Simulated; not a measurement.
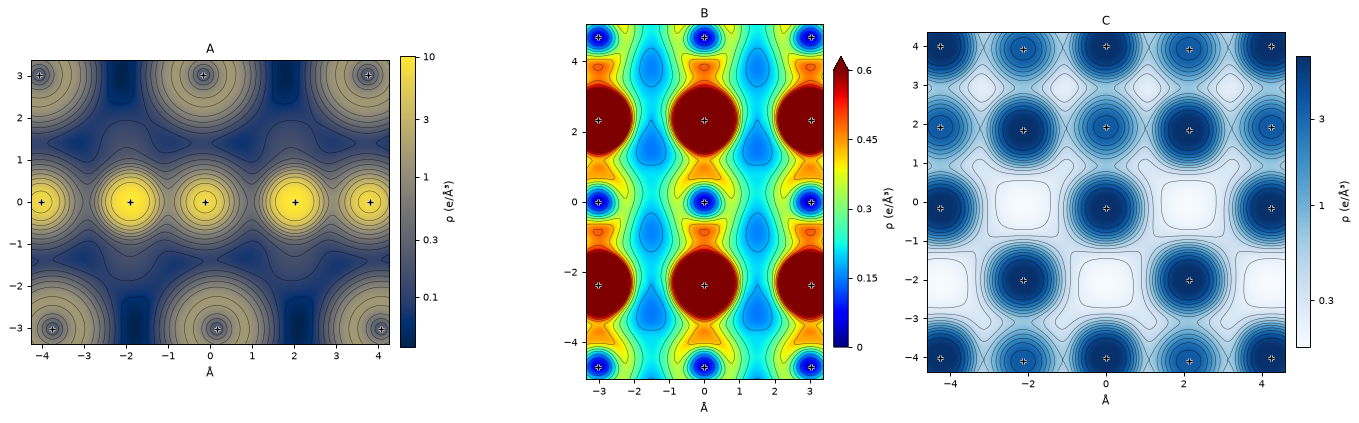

The valence charge density (pseudo) of 3 systems, each on a plane through atoms (crosses mark nuclei in the plane).

All numbers below come from an electronic-structure code, DFT PBE, scalar-relativistic, plane waves, PAW.

System 1: Mo2N, the (100) plane of the conventional cell. Space group I4₁/amd; computed without spin polarisation.

```cif
data_structure
_symmetry_space_group_name_H-M 'P 1'
_symmetry_Int_Tables_number 1
_cell_length_a 4.2534
_cell_length_b 4.2534
_cell_length_c 8.0294
_cell_angle_alpha 90.000
_cell_angle_beta 90.000
_cell_angle_gamma 90.000
_cell_volume 145.27
loop_
_atom_site_label
_atom_site_type_symbol
_atom_site_fract_x
_atom_site_fract_y
_atom_site_fract_z
_atom_site_occupancy
Mo1 Mo 0.00000 0.00000 0.26068 1
Mo2 Mo 0.50000 0.50000 0.76068 1
Mo3 Mo 0.50000 0.00000 0.01068 1
Mo4 Mo 0.00000 0.50000 0.51068 1
Mo5 Mo 0.50000 0.00000 0.48932 1
Mo6 Mo 0.00000 0.50000 0.98932 1
Mo7 Mo 0.00000 0.00000 0.73932 1
Mo8 Mo 0.50000 0.50000 0.23932 1
N1 N 0.00000 0.00000 0.00000 1
N2 N 0.50000 0.50000 0.50000 1
N3 N 0.00000 0.50000 0.25000 1
N4 N 0.50000 0.00000 0.75000 1
```

System 2: BaTiO3, the (011) plane of the conventional cell. Space group P1; changed on purpose from its base cell (strain +0.1312 x Voigt [0, 0, 0, 0, 0, 1], atoms carried along); not relaxed (largest force 0.8 eV/Å); computed pressure about 2 GPa in this cell; computed without spin polarisation.

```
Ba Ti O
1.0
    -2.75463    1.46518    2.35630
     0.21687    3.30599   -2.35630
    -2.97151   -1.84081   -2.35630
Ba Ti O
1 1 3
Direct
  0.00495 0.99505 0.99505
  0.51919 0.48081 0.48081
  0.48839 0.02223 0.51161
  0.97777 0.51161 0.51161
  0.48839 0.51161 0.02223
```

System 3: SiNi, the (010) plane of the conventional cell. Space group Pmmn; computed without spin polarisation.

```xyz
4
Lattice="3.0266 0.0000 0.0000 0.0000 3.2735 0.0000 0.0000 0.0000 4.6978" Properties=species:S:1:pos:R:3 pbc="T T T"
Si    1.5133    1.6367    3.9569
Si    0.0000    0.0000    0.7408
Ni    1.5133    1.6367    1.6171
Ni    0.0000    0.0000    3.0807
```

Q: Which map belongs to which system?

A: Panel A is system 2, BaTiO3: the plane holds Ba, Ti and O. Ti–O (1.79 Å): ρ is about 1.1 e/Å³ halfway. Panel B is system 3, SiNi: the plane holds Si and Ni. Si–Ni (2.34 Å): ρ at the midpoint is about 0.43 e/Å³. Panel C is system 1, Mo2N: the plane holds Mo and N. Mo–N (2.09 Å): the density is about 0.71 e/Å³ at the midpoint.

Wall time of the runs: PBE single point (2 runs, 4 to 5 atoms), 21 to 27 s each on one thread of Arm Neoverse V2; PBE cell relaxation (6 atoms), 4.3 min on one thread of Arm Neoverse V1. Launch command: `dft run input.yaml --threads 1 --pin off --max-ram 2560MiB --backend cpu --events-out ev --progress --plain --runs-dir out`. Each time covers all that its run computed. The hosts were shared with other jobs. The program was a development build.
